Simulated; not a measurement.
Input

```
crystal:
  lattice:
    - [-2.9888745628, 2.9888745628, 5.6642966801]
    - [2.9888745628, -2.9888745628, 5.6642966801]
    - [2.9888745628, 2.9888745628, -5.6642966801]
  atoms:
    - { symbol: Cd, position: [0.5, 0.5, 0.0] }
    - { symbol: Cd, position: [0.25, 0.75, 0.5] }
    - { symbol: As, position: [0.09621757, 0.125, 0.47121757] }
    - { symbol: As, position: [0.375, 0.90378243, 0.02878243] }
    - { symbol: As, position: [0.65378243, 0.625, 0.52878243] }
    - { symbol: As, position: [0.875, 0.34621757, 0.97121757] }
    - { symbol: Ge, position: [0.75, 0.25, 0.5] }
    - { symbol: Ge, position: [0.0, 0.0, 0.0] }
hamiltonian:
  xc: pbe
  pseudopotentials: { kind: paw }
kpoints:
  mp_grid: { grid: [6, 6, 6] }
scf:
  occupations: { method: fermi_dirac, width: 0.05 }
output:
  forces: true
  stress: true
  eigenvalues: true
  write_density: true
  write_potential: true
  elf: true
  volumetric_format: npy
relax:
  f_tol: 0.01
  max_steps: 40
  cell: { stress_tol: 0.05 }
```

Launched as:

```sh
dft run input.yaml --threads 4 --pin off --max-ram 11264MiB --backend cpu --events-out ev --progress --plain --runs-dir out
```

Below, planes, directions and counts refer to the conventional cell (a = 6.05 Å, b = 6.05 Å, c = 11.48 Å, α = 90.00°, β = 90.00°, γ = 90.00°).

The fields are those of the run's last geometry, not of the input's.

Space group I-42d; a cell that goes back to a database of computed crystals (as listed there, or changed since), not necessarily the ambient phase.

Level of theory: Kohn-Sham DFT of a periodic cell, PBE, built-in PAW.

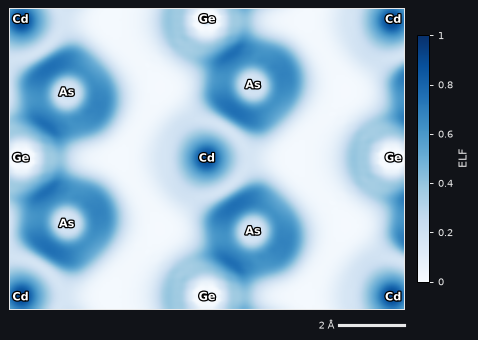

CdGeAs2. ELF on the (110) plane of the conventional cell.

In a PAW calculation such maps are meaningful between the atoms, not at the nuclei.

Question: Interpret the plot.

Answer:
- The section cuts through Cd, As and Ge sites.
- Ge–As (2.48 Å): the ELF peaks at about 0.75 between the atoms; a covalent bond.
- Cd–As (2.67 Å): the ELF is about 0.40 at the midpoint and 0.15 at its lowest between the atoms.
- The features right at Cd lie inside the PAW spheres, where the map follows smoothed inner orbitals and isn't to be read closely.

Cost: the PBE cell relaxation behind this (8 atoms in its input) took 1.8 min of wall time on 4 threads of AMD EPYC 7R43 (Zen 3), with a peak memory of 0.91 GiB. The host was shared, so the time is rough. The program was a development build.
